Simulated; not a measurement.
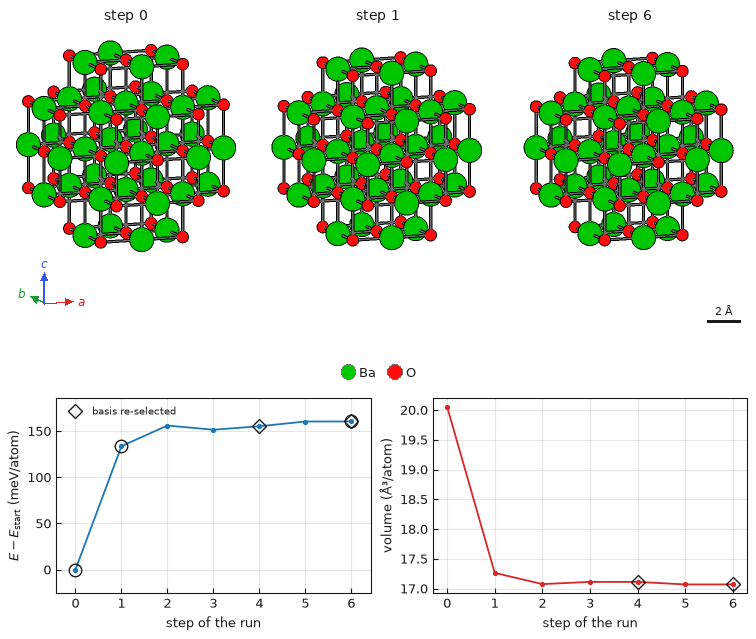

Frames of a relaxation of crystalline BaO (set up in Fm-3m), marked on the history of the run. The picture is a ball-and-stick view of the conventional cell (4 times the calculation's cell), seen slightly off an axis. Lengths and directions refer to the drawn axes.

Computed with DFT LDA, scalar-relativistic, plane waves, PAW; settings changed.

Input file:
```yaml
crystal:
  lattice:
    - [0.0, 2.7170090071, 2.7170090071]
    - [2.7170090071, 0.0, 2.7170090071]
    - [2.7170090071, 2.7170090071, 0.0]
  atoms:
    - { symbol: Ba, position: [0.0, 0.0, 0.0] }
    - { symbol: O, position: [0.5, 0.5, 0.5] }
basis:
  ecutwfc: 420
  ecutrho_ratio: 6
kpoints:
  mp_grid: { grid: [8, 8, 8] }
hamiltonian:
  xc: lda
scf:
  occupations: { method: fixed }
output:
  forces: true
  eigenvalues: true
  stress: true
relax:
  adjacent_minimum: "off"
  f_tol: 0.001
  max_steps: 60
  cell: { stress_tol: 0.02, p_target: 20.0 }
```

Launched with:
```bash
dft run input.yaml --threads 1 --pin off --max-ram 1228MiB --backend cpu --events-out ev --progress --plain --runs-dir out
```

### What happens along the run?

No atom moves by more than 0.005 Å relative to the cell. The volume changes by −14.9 %, with a = b = c 5.434 → 5.150 Å (−5.2 %). Among the contacts that change: Ba1–O2 2.717 → 2.575 Å. The space group stays Fm-3m (No. 225). The energy rises by 161 meV per atom in 4 accepted moves (6 points after the start). With the target pressure of 20 GPa, the enthalpy E + pV changes by −212 meV per atom. All forces vanish by symmetry, so only the cell relaxes. The pressure goes from −0.01 to 20.00 GPa. At 2 points the geometry stayed and the basis and grid were re-selected for the new cell (energy shift of 3.7 meV per atom at most each time). Energy changes below include the shifts from bases selected anew. From step 0 to 1: volume −13.9 %, energy +134 meV per atom. From step 1 to 6: volume −1.1 %, energy +26.8 meV per atom.

```csv
step,"E − E(0), meV/atom","pressure, GPa","volume, Å³/atom",note
0,0.00,-0.01,20.057,
1,133.73,18.53,17.265,
2,156.08,20.36,17.076,
3,151.55,20.00,17.113,
4,155.29,19.58,17.113,"same geometry, new basis"
5,160.43,20.01,17.070,
6,160.50,20.00,17.070,"same geometry, new basis"
```

Timing: the run behind this (2 atoms in its input) needed 14 s (wall time) on one thread of Arm Neoverse N1, with a peak memory of 0.33 GiB. The host was shared, so the time is rough. The program was a development build.
